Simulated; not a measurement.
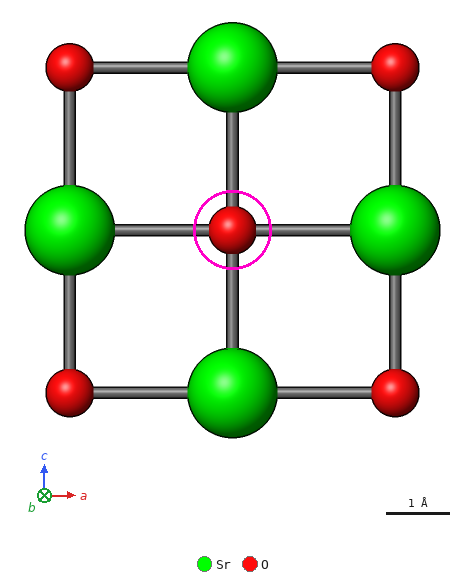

Perfect SrO. Style: ball-and-stick. Shown: the atoms within 4.6 Å of one point, in a slice 4.2 Å thick across the line of sight, along the b axis.

The calculation used DFT PBE, scalar-relativistic, plane waves, PAW. Settings: plane-wave cutoff 420 eV; k-point mesh 2 × 2 × 2; occupations gaussian; smearing width 0.01 eV; mesh shifted by (0.5, 0.5, 0.5); collinear spin. The cell is small and the k-mesh coarse, so the numbers are rough. A uniform background neutralises the charged cell. The axes drawn are those of the host's conventional cell.

An oxygen atom is replaced by selenium at the ringed place, in charge state +1. The supercell has 32 sites, and the atoms are relaxed at the host's cell.

### Predict the relaxed surroundings of the defect.

In the host the O atom has 6 Sr at 2.60 Å; the Se atom ends with 6 Sr at 2.81 Å. Of the host's atoms, a strontium atom moves furthest from its site, by 0.21 Å.

The relaxed defect, seen from the same direction:

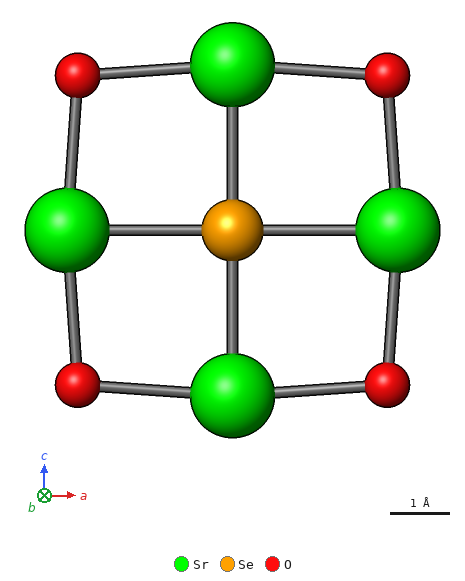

Wall-clock times with 32 atoms in the input, where recorded: PBE single point, 7.4 s on 4 threads of Arm Neoverse N1; PBE relaxation, 74 s on 4 threads (processor not recorded). Each time covers all that its run computed. Some machines were shared, and the program was a development build.
